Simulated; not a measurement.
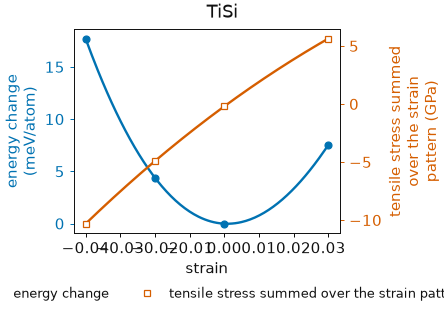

The figure shows the energy change and tensile stress summed over the strain pattern against strain for TiSi, space group Cmmm (No. 65).

Structure:
```xyz
2
Lattice="1.8027 -2.0663 0.0000 1.8027 2.0663 0.0000 0.0000 0.0000 3.7927" Properties=species:S:1:pos:R:3 pbc="T T T"
Ti    1.8027    0.0000    0.0000
Si    0.0000    0.0000    1.8964
```

How it was computed, with an electronic-structure code: homogeneous strain of a crystal along one Voigt pattern with engineering shear, fractional coordinates fixed, by plane-wave density functional theory with PAW datasets, free energies less that of the undisturbed cell; scalar-relativistic. Level: PBEsol, no spin polarisation.

- wave cutoff: 420 eV
- k mesh: 22×22×16
- occupations: Gaussian
- smearing width: 0.15 eV
- k shift: (0, 0, 0) (mesh steps)
- start: relaxed
- strain pattern: (1, 0, 0, 0, 0, 0) (xx yy zz yz xz xy with engineering shear)

Question: Is the starting structure at a minimum along this coordinate?

Answer: Yes: the energy rises on both sides of the starting structure, which is therefore a minimum along this path.

Question: What does the tensile stress summed over the strain pattern do across the range?

Answer: It rises from −10.3 GPa at strain −0.04 to 5.6 GPa at 0.03, and changes sign near 0.00.

Time and hardware: 4 of the runs behind this (PBEsol single point; inputs of 2 atoms) needed 24 to 36 s of wall time each, on one thread of AMD EPYC 7R43 (Zen 3). Launch command: `dft run input.yaml --threads 1 --pin off --max-ram 2560MiB --backend cpu --events-out ev --progress --plain --runs-dir out`. The hosts were shared, so the times are rough. The program was a development build.
